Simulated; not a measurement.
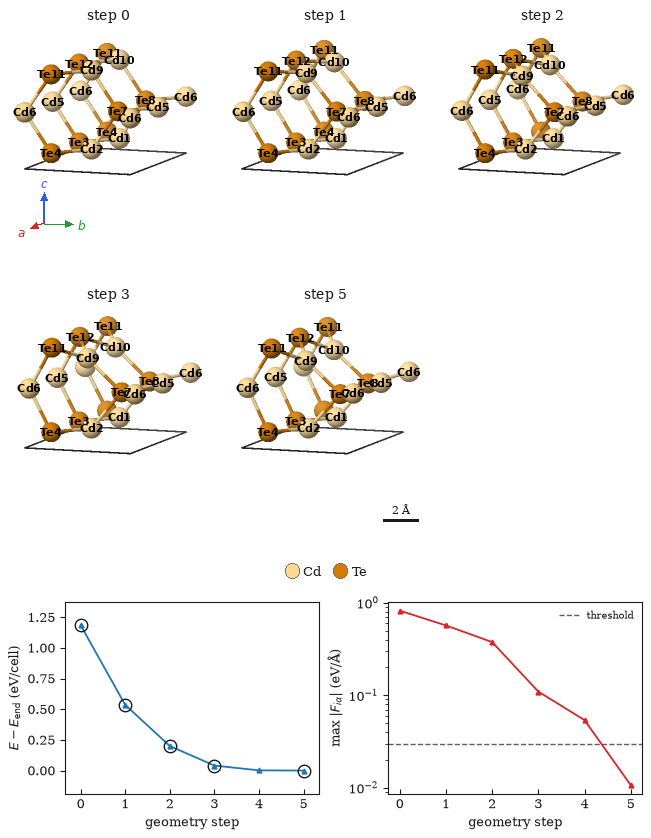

Frames of a constrained relaxation of a slab of composition CdTe (cut from the F-43m phase), marked on the history of the run. A ball-and-stick model of the cell of the calculation, outlined in the plane, without the vacuum, seen slightly off an axis.

Case: clean slab, lower planes held. The slab is the (1 1 0) face of CdTe. 4 atoms are held fixed.

The calculation used DFT PBE+D3(BJ), scalar-relativistic, plane waves, PAW.

Input
```yaml
crystal:
  lattice:
    - [9.2158675158, 0.0, 0.0]
    - [0.0, 6.516602415, 0.0]
    - [0.0, 0.0, 20.6079337579]
  atoms:
    - { symbol: Cd, position: [0.25, 0.5, 0.3882000056] }
    - { symbol: Cd, position: [0.75, 0.5, 0.3882000056] }
    - { symbol: Te, position: [0.5, 0.25, 0.3882000056] }
    - { symbol: Te, position: [0.0, 0.25, 0.3882000056] }
    - { symbol: Cd, position: [0.5, 0.0, 0.5] }
    - { symbol: Cd, position: [0.0, 0.0, 0.5] }
    - { symbol: Te, position: [0.75, 0.75, 0.5] }
    - { symbol: Te, position: [0.25, 0.75, 0.5] }
    - { symbol: Cd, position: [0.75, 0.5, 0.6117999944] }
    - { symbol: Cd, position: [0.25, 0.5, 0.6117999944] }
    - { symbol: Te, position: [0.0, 0.25, 0.6117999944] }
    - { symbol: Te, position: [0.5, 0.25, 0.6117999944] }
basis:
  ecutwfc: 420
kpoints:
  mp_grid: { grid: [2, 3, 1] }
hamiltonian:
  xc: pbe
  dispersion: d3bj
scf:
  occupations: { method: gaussian, width: 0.05 }
output:
  forces: true
  eigenvalues: true
  write_density: true
  write_potential: true
  elf: true
  volumetric_format: npy
relax:
  adjacent_minimum: "off"
  f_tol: 0.03
  max_steps: 70
  constraints: [{ sites: [0, 1, 2, 3] }]
efield:
  axis: 3
  dipole_correction: true
  ramp_width: 0.04
```

Command:
```bash
dft run input.yaml --threads 4 --pin off --max-ram 10240MiB --backend cpu --events-out ev --progress --plain --runs-dir out
```

Q: What happens along the run?

A: The largest moves, 0.68 Å, are those of Cd9 and Cd10. Cd9 goes at 12° to the normal (−c side). By element the largest moves are Cd 0.68 Å, Te 0.39 Å. The lattice vectors keep their values. Among the contacts that change: Cd5–Te7 2.822 → 2.877 Å, Cd1–Te8 2.822 → 2.865 Å, Cd5–Te12 2.822 → 2.795 Å, Cd10–Te11 2.822 → 2.801 Å. Among the angles between lasting bonds that change: Cd5–Te12–Cd9 109.5° → 87.0°, Cd1–Te8–Cd10 109.5° → 88.2°, Te8–Cd10–Te11 109.5° → 124.6°. Over 5 geometry steps the energy falls by 1.185 eV per cell of the calculation. Largest force component left free by the constraints: 0.82 eV/Å at the start, 0.011 eV/Å at the end. From step 0 to 1: Cd atoms move most (0.19 Å), energy −0.649 eV per cell of the calculation. From step 1 to 2: Cd atoms move most (0.20 Å), energy −0.335 eV per cell of the calculation. From step 2 to 3: Cd atoms move most (0.20 Å), energy −0.159 eV per cell of the calculation. From step 3 to 5: Cd and Te atoms move most (0.18 Å), energy −40.8 meV per cell of the calculation.

A run of the PBE+D3(BJ) relaxation behind this (12 atoms in its input) took 3 min of wall time on 4 threads of Arm Neoverse V1, with a peak memory of 2.5 GiB. The host was shared, so the time is rough. The program was a development build.
